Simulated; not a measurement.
System: GaAs, space group F-43m (No. 216).

Input of the run:
```
crystal:
  lattice:
    - [0.0, 2.8295099419, 2.8295099419]
    - [2.8295099419, 0.0, 2.8295099419]
    - [2.8295099419, 2.8295099419, 0.0]
  atoms:
    - { symbol: Ga, position: [0.0, 0.0, 0.0] }
    - { symbol: As, position: [0.75, 0.75, 0.75] }
basis:
  ecutwfc: 420
  ecutrho_ratio: 4
kpoints:
  mp_grid: { grid: [8, 8, 8] }
hamiltonian:
  xc: pbesol
scf:
  occupations: { method: gaussian, width: 0.05 }
output: {}
phonons:
  method: fd
  supercell: [2, 2, 2]
  qpath:
    path:
      - [[0.0, 0.0, 0.0], [-0.5, -0.5, 0.0], [-0.375, -0.375, 0.25]]
      - [[-0.375, 0.0, 0.375], [0.0, 0.0, 0.0], [0.0, 0.0, 0.5], [-0.5, -0.25, 0.25], [-0.5, -0.5, 0.0]]
    npoints: 6
  temperatures: { t_min: 0, t_max: 1000, t_step: 100 }
```

Command:
```bash
dft run input.yaml --threads 4 --pin off --max-ram 7168MiB --backend cpu --events-out ev --progress --plain --runs-dir out
```

Computed with an electronic-structure code: plane-wave density functional theory, PAW datasets, Gaussian smearing 0.05 eV: harmonic lattice thermodynamics at fixed volume from displacements in the supercell given; kB is Boltzmann's constant. Level: PBEsol, no spin polarisation.

| setting | value |
| --- | --- |
| PAW set | soft_2 |
| wave cutoff | 420 eV |
| symmetry use | detected |
| k mesh of unit cell | 8×8×8 |
| supercell | (2, 2, 2) |

Predict the phonon free energy, phonon entropy and phonon heat capacity against temperature. The temperature takes the values 100, 200, 300, 400, 500, 600, 700, 800, 900, 1000 K.

The phonon free energy falls from 28 meV/atom at temperature 100 K to −392 meV/atom at 1000 K. The phonon entropy rises from 1.419 kB/atom at temperature 100 K to 7.563 kB/atom at 1000 K. The phonon heat capacity rises from 1.780 kB/atom at temperature 100 K to 2.980 kB/atom at 1000 K. The zero point phonon energy is 33.1 meV/atom.

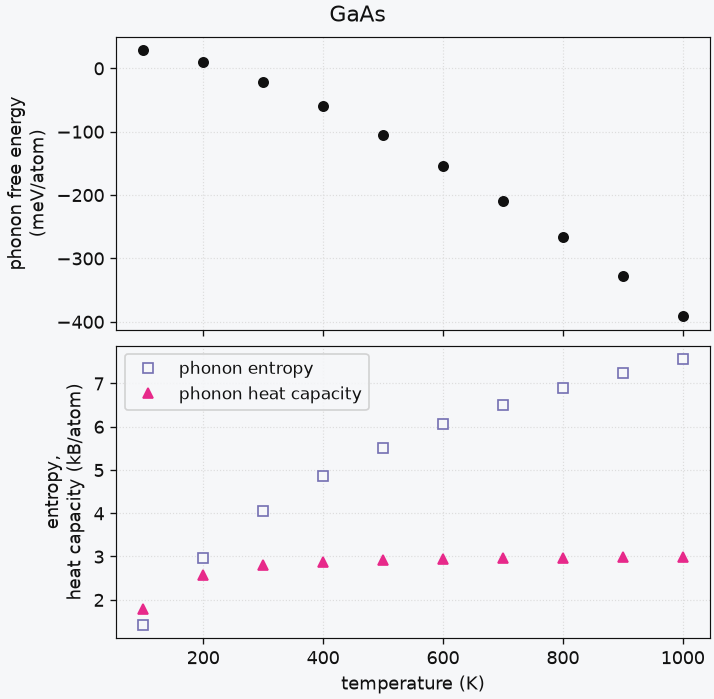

The PBEsol phonon run behind this needed 2.8 min of wall time on 4 threads of Intel Xeon at 2.5 GHz (Skylake/Cascade Lake), with a peak memory of 1.8 GiB. The host was shared with other jobs. The program was a development build.
